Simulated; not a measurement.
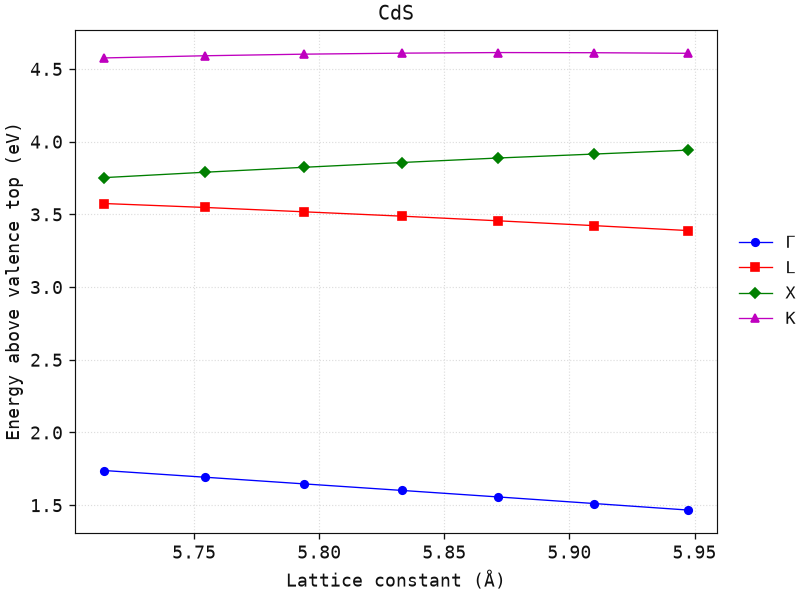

Lowest conduction level at each named k point, counted from the valence-band top at Γ.

System: zincblende CdS, space group F-43m (No. 216), 2 atoms in the primitive cell. The cell is scaled uniformly. Level of theory: r2SCAN, all-electron LAPW, no spin polarisation, no spin-orbit coupling, 8×8×8 k mesh.

**How does each level move from a = 5.714 Å to a = 5.947 Å?**

Γ falls by 0.27 eV, L falls by 0.18 eV, X rises by 0.19 eV and K rises by 0.04 eV.

**Which of these conduction levels is lowest, and does that change?**

The lowest is the one at Γ, over the whole range, so among these points the gap stays direct.

**What are the deformation potentials dE/d ln V?**

Straight lines against ln V have slopes of −2.3 eV at Γ, −1.6 eV at L, +1.6 eV at X and +0.3 eV at K.

The values:
```csv
cell,Γ (eV),L (eV),X (eV),K (eV),pressure (GPa)
a = 5.714 Å,1.74,3.57,3.75,4.57,6.2
a = 5.754 Å,1.69,3.55,3.79,4.59,4.4
a = 5.794 Å,1.65,3.52,3.82,4.60,2.9
a = 5.833 Å,1.60,3.49,3.86,4.61,1.5
a = 5.872 Å,1.56,3.46,3.89,4.61,0.2
a = 5.910 Å,1.51,3.42,3.91,4.61,−1.0
a = 5.947 Å,1.47,3.39,3.94,4.61,−2.0
```

LDA, GGA and most meta-GGA functionals understate gaps. The usual form of CdS is wurtzite, though both occur.

Wall times with 2 atoms in the input: r2SCAN single point (6 runs), 14 to 15 s each on one thread of Arm Neoverse V1; r2SCAN band structure, 16 s on one thread of Arm Neoverse V2. Each time covers all that its run computed. The hosts were shared, so the times are rough. The program was a development build.
